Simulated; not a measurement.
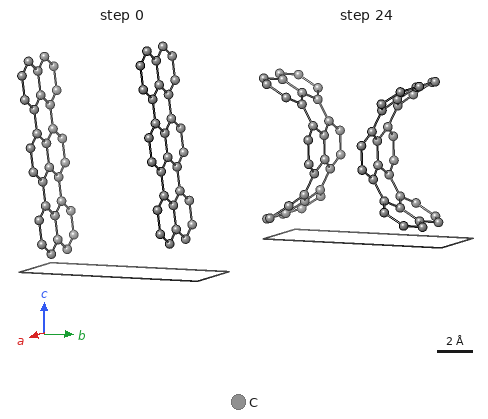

The structure of a slab of composition C (cut from the R-3m phase) before (left) and after (right) a relaxation, at one scale.

A ball-and-stick model of the 2 × 1 repeat of the cell, outlined in the plane, without the vacuum, seen slightly off an axis.

Case: (0 1 2) slab, atoms relaxed. The slab is the (0 1 2) face of C.

Method: DFT PBEsol, scalar-relativistic, plane waves, PAW.

The input:
```yaml
crystal:
  lattice:
    - [2.4589175858, 0.0, 0.0]
    - [0.0, 11.2248621919, 0.0]
    - [0.0, 0.0, 27.2175197418]
  atoms:
    - { symbol: C, position: [0.5, 0.135595182, 0.2755578051] }
    - { symbol: C, position: [0.0, 0.1276280956, 0.3014298328] }
    - { symbol: C, position: [0.5, 0.8003910215, 0.3105140365] }
    - { symbol: C, position: [0.0, 0.7924239351, 0.3363860641] }
    - { symbol: C, position: [0.0, 0.1116015544, 0.3531690312] }
    - { symbol: C, position: [0.5, 0.103634468, 0.3790410589] }
    - { symbol: C, position: [0.0, 0.7763973939, 0.3881252626] }
    - { symbol: C, position: [0.5, 0.7684303075, 0.4139972903] }
    - { symbol: C, position: [0.5, 0.0876079267, 0.4307802574] }
    - { symbol: C, position: [0.0, 0.0796408403, 0.4566522851] }
    - { symbol: C, position: [0.5, 0.7524037662, 0.4657364888] }
    - { symbol: C, position: [0.0, 0.7444366798, 0.4916085164] }
    - { symbol: C, position: [0.0, 0.0636142991, 0.5083914836] }
    - { symbol: C, position: [0.5, 0.0556472127, 0.5342635112] }
    - { symbol: C, position: [0.0, 0.7284101386, 0.5433477149] }
    - { symbol: C, position: [0.5, 0.7204430522, 0.5692197426] }
    - { symbol: C, position: [0.5, 0.0396206715, 0.5860027097] }
    - { symbol: C, position: [0.0, 0.0316535851, 0.6118747374] }
    - { symbol: C, position: [0.5, 0.704416511, 0.6209589411] }
    - { symbol: C, position: [0.0, 0.6964494246, 0.6468309688] }
    - { symbol: C, position: [0.0, 0.0156270438, 0.6636139359] }
    - { symbol: C, position: [0.5, 0.0076599574, 0.6894859635] }
    - { symbol: C, position: [0.0, 0.6804228833, 0.6985701672] }
    - { symbol: C, position: [0.5, 0.6724557969, 0.7244421949] }
basis:
  ecutwfc: 420
kpoints:
  mp_grid: { grid: [14, 3, 1] }
hamiltonian:
  xc: pbesol
scf:
  occupations: { method: gaussian, width: 0.1 }
output:
  forces: true
  eigenvalues: true
  write_density: true
  write_potential: true
  elf: true
  volumetric_format: npy
relax:
  adjacent_minimum: "off"
  f_tol: 0.02
  max_steps: 60
efield:
  axis: 3
  dipole_correction: true
  ramp_width: 0.04
```

Run as
```bash
dft run input.yaml --threads 2 --pin off --max-ram 5120MiB --backend cpu --events-out ev --progress --plain --runs-dir out
```

Question: Describe what moved and what it gained.

Answer: The run was cut off at its time limit before the relaxation converged, so the last structure is only a point on the way. The energy falls by 11.203 eV per cell of the calculation in 23 accepted moves (24 points after the start). The largest force component goes from 2.9 to 0.16 eV/Å. The line search rejected the trial step at point 3 of the run, counted from 0. The largest moves relative to the layer's centre, 2.68 Å, are those of C1 and C24. C24 goes at 42° to the normal (−c side). The cell doesn't change. Among the contacts that change: C1–C3 3.881 → 1.422 Å. New near contacts form, among them: C1–C3 (3.88 → 1.42 Å), C22–C24 (3.88 → 1.42 Å). Cost: 28 min on 2 threads of Intel(R) Xeon(R) Platinum 8375C CPU @ 2.90GHz (Ice Lake) (shared host), peak memory 1.6 GiB.
